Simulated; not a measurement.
Consider Si$_{2}$Mo.

Input file:

```
crystal:
  lattice:
    - [-1.6, 1.6, 3.9305]
    - [1.6, -1.6, 3.9305]
    - [1.6, 1.6, -3.9305]
  atoms:
    - { symbol: Si, position: [0.333, 0.333, 0.0] }
    - { symbol: Si, position: [0.667, 0.667, 0.0] }
    - { symbol: Mo, position: [0.0, 0.0, 0.0] }
basis:
  ecutwfc: 420
kpoints:
  mp_grid: { grid: [18, 18, 18] }
hamiltonian:
  xc: pbesol
scf:
  occupations: { method: gaussian, width: 0.1 }
output:
  forces: true
  stress: true
  eigenvalues: true
  write_density: true
  write_potential: true
  elf: true
  volumetric_format: npy
relax:
  adjacent_minimum: "off"
  f_tol: 0.005
  max_steps: 80
  cell: { stress_tol: 0.05 }
```

Launched as:

```sh
dft run input.yaml --threads 2 --pin off --max-ram 5120MiB --backend cpu --events-out ev --progress --plain --runs-dir out
```

Below, planes, directions and counts refer to the conventional cell (a = 3.19 Å, b = 3.19 Å, c = 7.82 Å, α = 90.00°, β = 90.00°, γ = 90.00°).

The fields are those of the run's last geometry, not of the input's.

Space group I4/mmm; computed without spin polarisation.

Method: DFT PBEsol, scalar-relativistic, plane waves, PAW.

Q: What will maps of the valence pseudo-density and electron localisation function show?

A: Si–Mo (2.60 Å): ρ at the midpoint is about 0.41 e/Å³; the ELF peaks at about 0.70 in the valence shell of Si, 0.9 Å from its nucleus, and is about 0.40 at the midpoint.

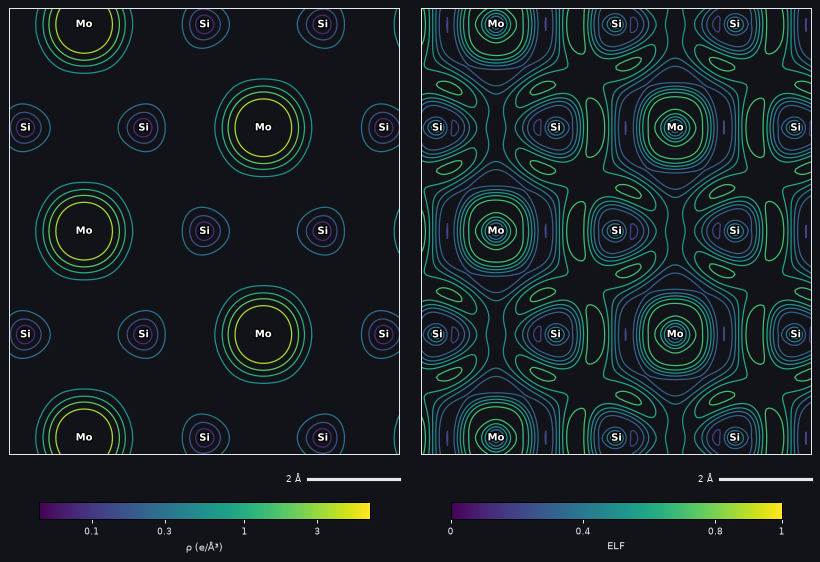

Computed valence pseudo-density and electron localisation function on the (11̄0) plane of the conventional cell, in this order. 
